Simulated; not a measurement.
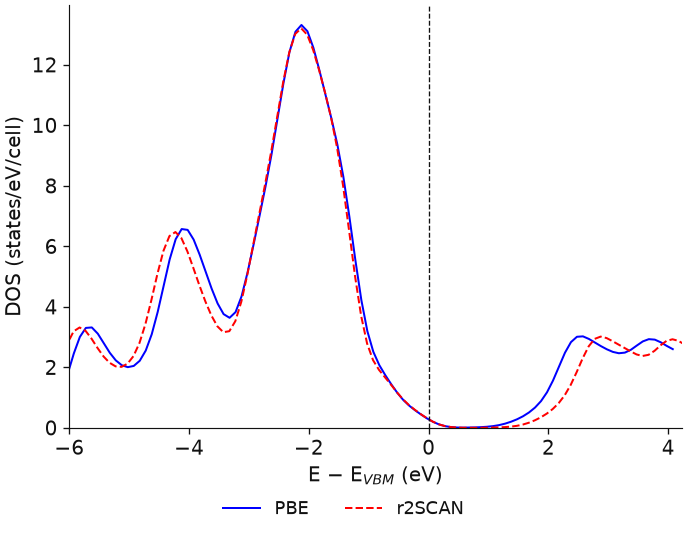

Total densities of states of CuI, space group Cmcm, 4 atoms in the primitive cell, relaxed with r2SCAN+rVV10, then under +1.92 % epitaxial xy strain (a = 5.12 Å, b = 5.12 Å, c = 4.30 Å, α = 90.00°, β = 90.00°, γ = 91.44°), by two methods on the same cell. The DOS curves are built from the levels of the k mesh with Gaussians 0.55 eV wide, which also blur the band edges; ripples of that width can come from the mesh. Each is counted from its own valence-band top.

**What changes from one method to the other?**

PBE gives a gap of 0.95 eV and r2SCAN gives a gap of 1.34 eV.

Settings. PBE: built-in PAW set, no spin polarisation, no spin-orbit coupling, 6×6×6 k mesh, 420 eV cutoff, Fermi-Dirac smearing of 0.02 eV. r2SCAN: built-in PAW set, no spin polarisation, no spin-orbit coupling, 6×6×6 k mesh, 500 eV cutoff, fixed occupations.

Gaps are the smallest over all k points computed. Spin-orbit coupling is left out, which matters for I. LDA, GGA and most meta-GGA functionals understate gaps. The usual form of CuI is zincblende. r2SCAN: the PAW data sets were made with another functional.

Wall times with 4 atoms in the input: PBE single point, 8.8 s; r2SCAN single point, 19 s. They ran on 4 threads of Arm Neoverse N1. Launch command: `dft run input.yaml --threads 4 --pin off --max-ram 4608MiB --backend cpu --events-out ev --progress --plain --runs-dir out`. This isn't a like-for-like benchmark. The hosts were shared, so the times are rough. The program was a development build.
